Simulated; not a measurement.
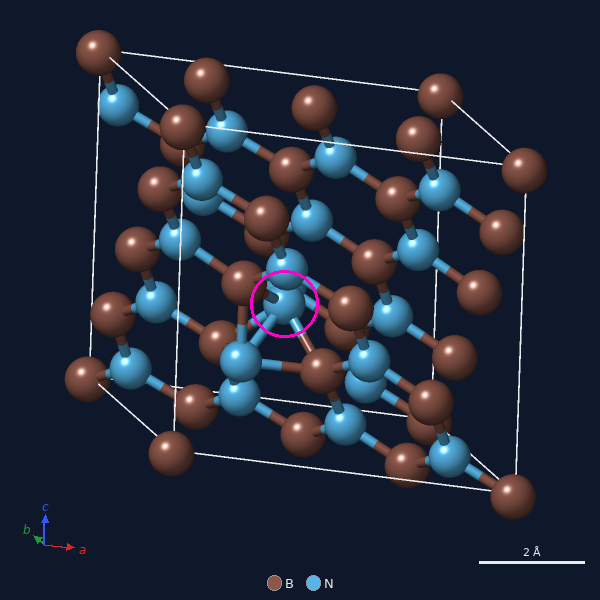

View slightly off an axis, drawn as a ball-and-stick model. The parallelepiped is the supercell. The host is BN, in a cell of 32 sites, and the cell carries a charge of -1. A ring marks the defect's site.

### Spot the defect.

An interstitial nitrogen atom. It is bonded to three B and one N (about 1.6 Å to B, 1.6 Å to N).

The atoms were relaxed in the host's cell with the program, DFT PBE+D3(BJ), scalar-relativistic, plane waves, PAW.

The PBE+D3(BJ) relaxation behind this (33 atoms in its input) took 40 s (wall time) on 4 threads of Arm Neoverse V2, with a peak memory of 0.8 GiB. The machine was shared, so the time is rough. The program was a development build.
